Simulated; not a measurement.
**WSi₂: single-point calculation (part 2 of 2)**

The same run, continued: WSi₂ (slab, 18 atoms in the cell); DFT r2SCAN, scalar-relativistic, plane waves, PAW, no spin polarisation; cutoff 500 eV, 8×8×1 k-mesh, Gaussian smearing of 0.1 eV. The structure derives from an entry of the Crystallography Open Database. It belongs to a series of runs on one base structure; here: (1 1 2) slab cut from the bulk.

Geometry of the input (Å; fractional positions):
```
4.5415  0.0000  0.0000
0.0000  4.5149  0.0000
0.0000  0.0000  26.1275
Si 0.5000  0.7532  0.2871
Si 0.0000  0.4997  0.3125
W  0.5000  0.2530  0.3374
Si 0.0000  0.0062  0.3622
Si 0.5000  0.7527  0.3877
W  0.0000  0.5059  0.4125
Si 0.5000  0.2591  0.4373
Si 0.0000  0.0056  0.4628
W  0.5000  0.7589  0.4876
Si 0.0000  0.5121  0.5124
Si 0.5000  0.2586  0.5379
W  0.0000  0.0118  0.5627
Si 0.5000  0.7650  0.5875
Si 0.0000  0.5115  0.6130
W  0.5000  0.2648  0.6378
Si 0.0000  0.0180  0.6626
Si 0.5000  0.7645  0.6881
W  0.0000  0.5177  0.7129
```

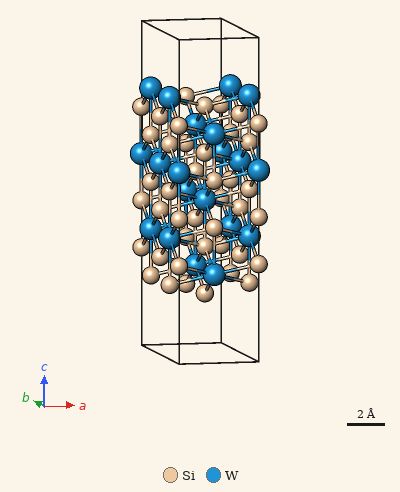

**Figure 1.** The input geometry (ball-and-stick view of the 1 × 2 repeat of the cell, with the vacuum cut short, seen slightly off an axis). An atom can appear more than once, as a periodic image.

### Output, continued
```
--- Forces (eV/Å), atoms counted from 1 ---
  atom   1  Si     0.00000000     0.18828698     0.87229122
  atom   2  Si     0.00000000     0.06214424     0.21383836
  atom   3  W      0.00000000    -0.14323560     0.65772010
  atom   4  Si     0.00000000    -0.07486969    -1.20839959
  atom   5  Si     0.00000000     0.19000378    -0.68902107
  atom   6  W      0.00000000     0.03015331     0.43335645
  atom   7  Si     0.00000000    -0.15574788    -0.37715736
  atom   8  Si     0.00000000     0.03041908    -0.22485163
  atom   9  W      0.00000000     0.06733061     0.26235680
  atom  10  Si     0.00000000    -0.06897363    -0.04225088
  atom  11  Si     0.00000000     0.06464715     0.25506391
  atom  12  W      0.00000000    -0.05014550    -0.00163458
  atom  13  Si     0.00000000    -0.17393307     0.37323283
  atom  14  Si     0.00000000     0.08117040     0.79330500
  atom  15  W      0.00000000     0.37116531    -0.43428012
  atom  16  Si     0.00000000     0.15264567     1.77213370
  atom  17  Si     0.00000000    -0.78316175     0.73316820
  atom  18  W      0.00000000     0.21215347    -3.38889865
  max |Σ_I F_I| component: 5.29e-5 eV/Å
--- Stress (GPa, compression-positive) ---
       -3.311124       0.000000       0.000000
        0.000000      -2.354882      -0.532177
        0.000000      -0.532176      -2.516056
  P = ⅓ Tr σ = -2.7274 GPa (-27.274 kbar)
--- Band table (eV; the first three rows and the last of 25) ---
  k-point 0: bands = ["-70.4532", "-70.2671", "-70.2327", "-70.1799", "-70.1700", "-70.1608", "-34.3071", "-34.1078", "-34.0755", "-34.0718", "-34.0034", "-33.9944", "-33.9556", "-33.9246", "-33.9208", "-33.9196", "-33.8839", "-33.8786", "-33.8608", "-33.8459", "-33.8360", "-33.8164", "-33.8011", "-33.7894", "-9.0768", "-8.1654", "-6.9299", "-5.4866", "-4.4705", "-3.5741", "-3.3762", "-2.6950", "-2.1789", "-1.8301", "-1.6748", "-0.8529", "-0.7313", "-0.5281", "0.0233", "0.0308", "0.3901", "0.6394", "0.8100", "1.0496", "1.3631", "1.6719", "1.6986", "1.8950", "2.0268", "2.1336", "2.2560", "2.3220", "2.3551", "2.5585", "2.6545", "2.6905", "2.8642", "3.0813", "3.2846", "3.5129", "3.5382", "3.9874", "4.1016", "4.7596", "5.0628", "5.2507", "5.4211", "5.9586", "6.3196", "6.7308", "6.9426", "7.0795", "7.3611", "7.6849", "7.7013", "8.0231", "8.0822", "8.4511", "8.4643", "8.7114", "8.8856", "9.0521", "9.1088", "9.2725"]
  k-point 1: bands = ["-70.4532", "-70.2671", "-70.2327", "-70.1799", "-70.1700", "-70.1608", "-34.3071", "-34.1077", "-34.0752", "-34.0721", "-34.0035", "-33.9943", "-33.9556", "-33.9261", "-33.9213", "-33.9196", "-33.8846", "-33.8787", "-33.8609", "-33.8462", "-33.8368", "-33.8165", "-33.8016", "-33.7898", "-8.9388", "-8.0352", "-6.8173", "-5.4160", "-4.4194", "-3.8829", "-3.4427", "-3.0183", "-2.3549", "-1.8715", "-1.5960", "-1.0631", "-0.6616", "-0.5739", "-0.1328", "0.0150", "0.2059", "0.6310", "0.7842", "0.9288", "1.3649", "1.5976", "1.8870", "1.9494", "2.1852", "2.2574", "2.3606", "2.4529", "2.6271", "2.6663", "2.7441", "2.8634", "2.9552", "3.1425", "3.3331", "3.5937", "3.6476", "4.0958", "4.1596", "4.6677", "5.0926", "5.2488", "5.4941", "6.0345", "6.3513", "6.5400", "6.7521", "6.8931", "7.1216", "7.5103", "7.6201", "7.8818", "8.1764", "8.2421", "8.4186", "8.5690", "8.7113", "8.8140", "9.0017", "9.1116"]
  k-point 2: bands = ["-70.4532", "-70.2671", "-70.2326", "-70.1799", "-70.1700", "-70.1608", "-34.3070", "-34.1073", "-34.0746", "-34.0729", "-34.0040", "-33.9941", "-33.9555", "-33.9295", "-33.9228", "-33.9195", "-33.8860", "-33.8790", "-33.8612", "-33.8470", "-33.8386", "-33.8167", "-33.8028", "-33.7908", "-8.5333", "-7.6548", "-6.5012", "-5.3078", "-4.5834", "-4.3257", "-4.1773", "-3.3318", "-2.5569", "-1.8805", "-1.5905", "-1.3933", "-0.7793", "-0.5715", "-0.2082", "-0.0468", "0.1236", "0.5605", "0.7249", "0.9029", "1.3167", "1.4482", "1.9429", "2.2671", "2.2891", "2.4796", "2.5856", "2.6796", "2.7174", "2.8591", "2.9100", "3.0817", "3.2270", "3.2731", "3.5507", "3.8989", "3.9635", "4.1960", "4.2176", "4.5861", "5.0767", "5.2272", "5.4796", "5.9319", "6.1000", "6.2860", "6.5876", "6.6088", "7.0432", "7.0530", "7.2923", "7.5986", "7.7335", "8.0285", "8.2878", "8.4794", "8.4968", "8.7875", "9.0189", "9.1377"]
  k-point 24: bands = ["-70.4531", "-70.2663", "-70.2328", "-70.1774", "-70.1728", "-70.1610", "-34.3087", "-34.1191", "-34.1048", "-34.0912", "-34.0141", "-34.0097", "-33.9473", "-33.9378", "-33.9251", "-33.9151", "-33.8885", "-33.8647", "-33.8417", "-33.8411", "-33.8387", "-33.8081", "-33.8045", "-33.7948", "-5.5767", "-5.5434", "-5.3796", "-5.3303", "-4.8084", "-4.7489", "-4.2539", "-4.1203", "-3.9299", "-3.5209", "-3.2836", "-2.8007", "-1.5489", "-1.2503", "-1.0994", "-0.9334", "-0.4936", "0.1475", "0.6862", "1.0516", "1.4297", "1.8509", "2.0250", "2.0281", "2.5213", "2.5792", "2.5879", "2.7669", "2.9364", "3.0062", "3.0896", "3.2231", "3.3439", "3.7146", "3.8807", "4.0973", "4.1621", "4.6339", "4.6860", "4.8882", "4.9118", "4.9601", "4.9820", "5.3818", "5.5113", "6.2946", "6.6635", "6.6729", "7.3988", "7.6228", "7.8015", "7.8813", "7.9689", "8.1076", "8.1964", "8.2741", "8.6584", "8.7682", "9.0652", "9.1364"]
```

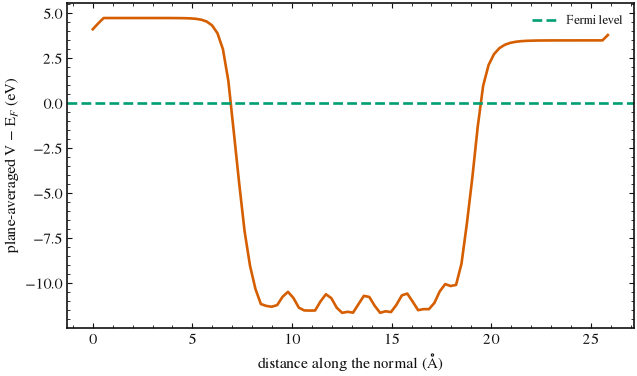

**Figure 2.** Plane average of the electrostatic potential energy of an electron across the cell, from the Fermi level. The vacuum level lies 3.48 eV above the Fermi level on the upper side and 4.72 eV on the lower.

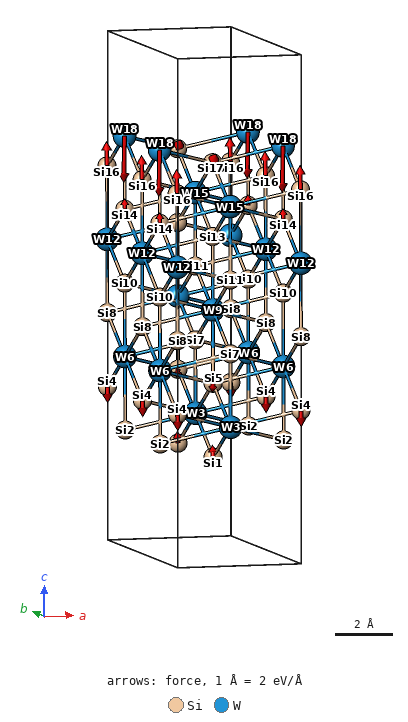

**Figure 3.** Forces on the atoms as red arrows (ball-and-stick view of the 1 × 2 repeat of the cell, with the vacuum cut short, seen slightly off an axis; atoms are numbered from 1 in the order of the input); the smallest are left out. The largest act on W18 (3.40 eV/Å); Si16 (1.78 eV/Å); Si4 (1.21 eV/Å); Si17 (1.07 eV/Å). The geometry is not a stationary point of this energy.

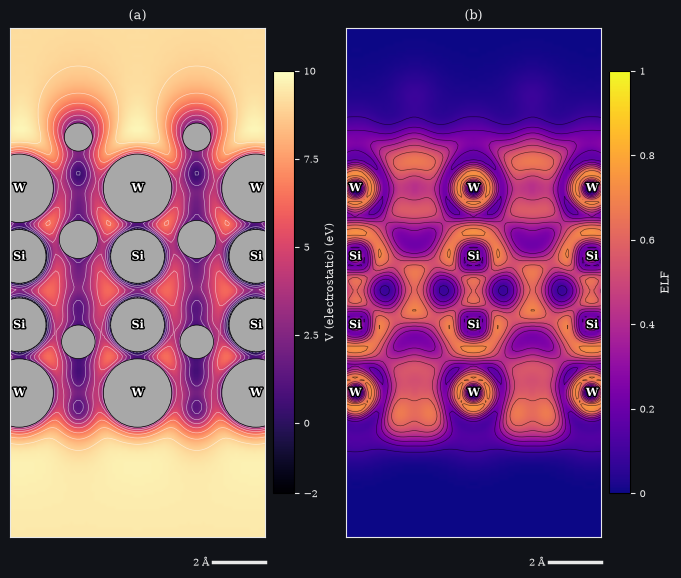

**Figure 4.** (a) electrostatic potential energy of an electron; (b) ELF on the (010) plane of the calculation cell, a cut from vacuum to vacuum. Grey discs, where drawn, cover atomic cores. The section cuts through W and Si sites. Si–W (2.61 Å): the ELF is about 0.50 at the midpoint. The strong features right at W lie inside the PAW spheres (semicore, d or f shells) and say nothing about bonding. In a PAW calculation such maps are meaningful between the atoms, not at the nuclei.

### Key numbers

```json
{"quantity": "outcome", "value": "converged"}
{"quantity": "electrons treated", "value": "132"}
{"quantity": "free energy", "value": "−70050.1888 eV"}
{"quantity": "work function, top face", "value": "3.48 eV"}
{"quantity": "work function, bottom face", "value": "4.72 eV"}
{"quantity": "Fermi energy", "value": "5.209 eV"}
{"quantity": "gap on the k-point mesh", "value": "none (metallic)"}
{"quantity": "work function (upper face)", "value": "3.48 eV"}
{"quantity": "largest force (length of the vector)", "value": "3.396 eV/Å"}
{"quantity": "wall time", "value": "87 s (CPU time 5.6 min)"}
{"quantity": "peak memory", "value": "2.8 GiB"}
```

### Notes

Warnings of the run: the exchange-correlation potential is rough where the density is thin. Spin–orbit coupling is left out, which matters for W.

Hardware: 4 threads of Intel Xeon Platinum 8259CL (Skylake/Cascade Lake). The host was shared, and the program was a development build.
